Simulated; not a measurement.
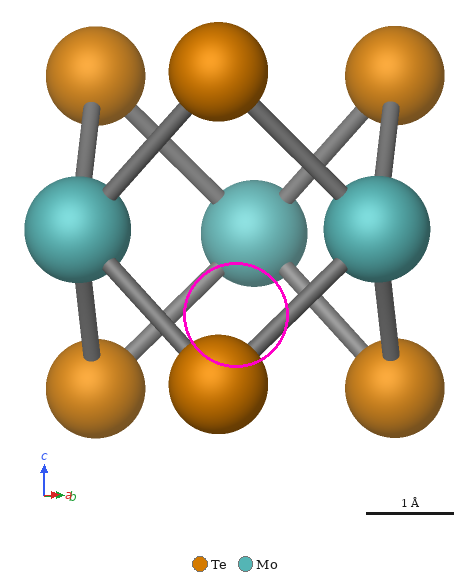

Perfect Te2Mo. The picture is a ball-and-stick view of the atoms within 3.3 Å of one point, seen from a free direction.

These are results of DFT PBE+D3(BJ), scalar-relativistic, plane waves, PAW, not measurements. Settings: plane-wave cutoff 420 eV; k-point mesh 2 × 2 × 2; occupations gaussian; smearing width 0.01 eV; collinear spin. The cell is small and the k-mesh coarse, so the numbers are rough. The axes drawn are those of the host's conventional cell.

An extra hydrogen atom is put between the host's atoms (an interstitial) at the ringed place, in charge state 0. The supercell has 42 sites, and the atoms are relaxed at the host's cell.

How do the neighbours respond?

The H atom starts with 3 Te at 2.19 Å, 3 Mo at 2.24 Å around its place and ends with 3 Mo at 1.98 Å. Of the host's atoms, a tellurium atom moves furthest from its site, by 0.06 Å. The H atom itself moves 0.96 Å from where it was put. Relaxing the atoms from the host's sites lowers the energy by 1.03 eV. At a tolerance of 0.02 Å the relaxed supercell has space group P3.

The relaxed defect, seen from the same direction:

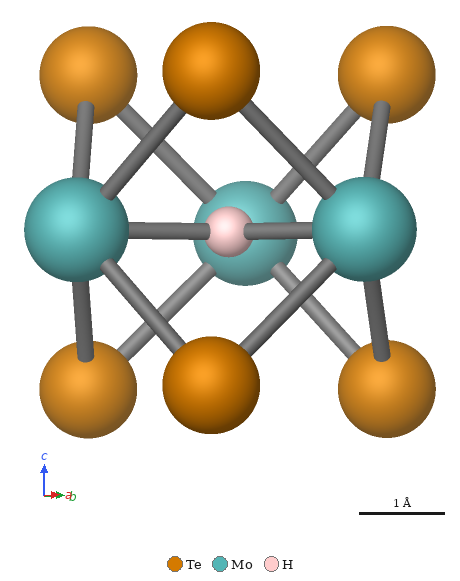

Wall-clock times, where recorded: PBE+D3(BJ) single point (42 atoms), 14 s; PBE+D3(BJ) relaxation (43 atoms), 6.6 min. They ran on 4 threads of Intel Xeon 6975P-C (Granite Rapids). Each time covers all that its run computed. The machines were shared, so the times are rough. The program was a development build.
